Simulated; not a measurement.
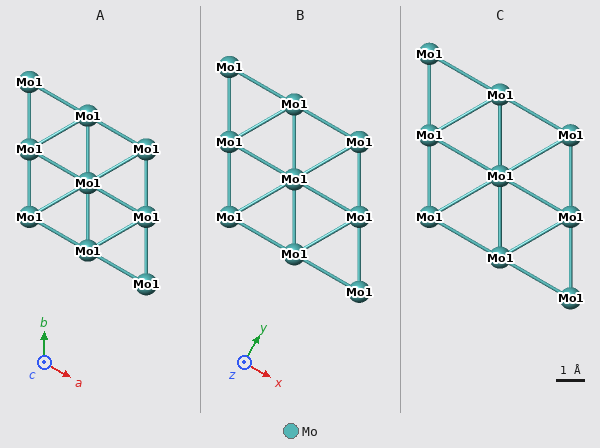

A scan of a crystal of Mo (P6/mmm): the cell is strained equally along x and y, with the atoms kept at their fractional coordinates. x, y and z are the Cartesian axes of the input. Style: ball-and-stick. Shown: the cell of the calculation, repeated 2 × 2 × 2 with one cell outlined, along the c axis.

Computed with an electronic-structure code, DFT LDA, scalar-relativistic, plane waves, PAW. (plane-wave cutoff 420 eV; k-point mesh 18 × 18 × 18; occupations gaussian; smearing width 0.15 eV; no spin polarisation). Energies (free energies at the smearing named) are counted from the cell as listed in its source, which wasn't relaxed.

Q: Order these geometries by energy, lowest first.

A: Lowest first: B (the strain 0.00, 0 meV/atom), C (the strain 0.0875, 410 meV/atom), A (the strain −0.10, 627 meV/atom). Over the whole scan: of the computed points the lowest is at the strain 0.00, 0 meV/atom. The end points stand at 627 meV/atom (−0.10) and 502 meV/atom (0.10). The unrelaxed reference is under a pressure of −8.0 GPa, which tilts the curve. The distortion keeps the space group P6/mmm. At the strain −0.10 the cell of the drawing goes a 2.736 → 2.462 Å, b 2.736 → 2.462 Å.

Time and hardware: 10 of the runs behind this (LDA single point) took 6.1 to 11 s of wall time each (median 8.3 s), on one thread of Intel Xeon at 2.5 GHz (Skylake/Cascade Lake). Launch command: `dft run input.yaml --threads 1 --pin off --max-ram 2560MiB --backend cpu --events-out ev --progress --plain --runs-dir out`. The hosts were shared, so the times are rough. The program was a development build.
